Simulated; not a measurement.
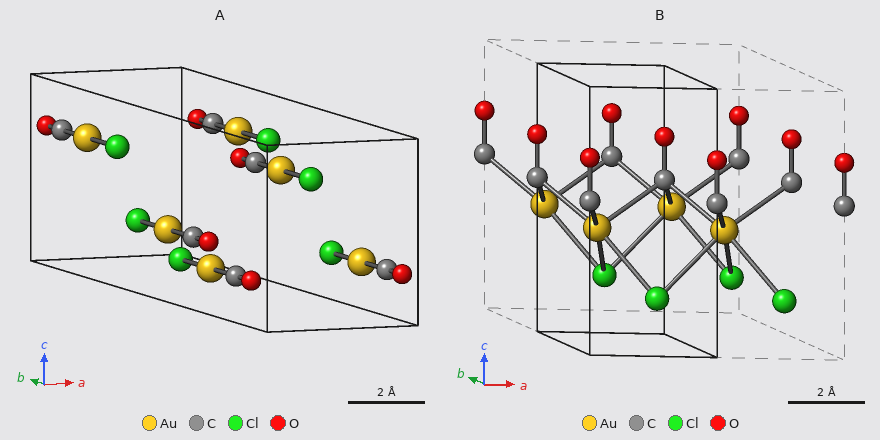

Two structures of AuCClO, each relaxed to rest (conventional cells in solid outline, small ones repeated, not to one scale). Method: DFT PBEsol, scalar-relativistic, plane waves, PAW, without spin polarisation.

### What structure does each panel show?

A: 16 atoms a cell on a base-centred orthorhombic lattice, Cmcm. B: 4 atoms a cell on a primitive hexagonal lattice, P3m1.

### Which is the more stable form at this level of theory?

A is lower, by 243 meV/atom at this level of theory (energies at zero smearing). Volumes: A 23.4, B 18.2 Å³/atom.

One or both may be structure types tried for this composition rather than known phases.

Of two timed runs behind this (PBEsol cell relaxation), the shorter took 2.3 min of wall time and the longer 2.6 min, on 1 to 2 threads of Arm Neoverse V1 or Arm Neoverse V2. Shared hosts; development build.
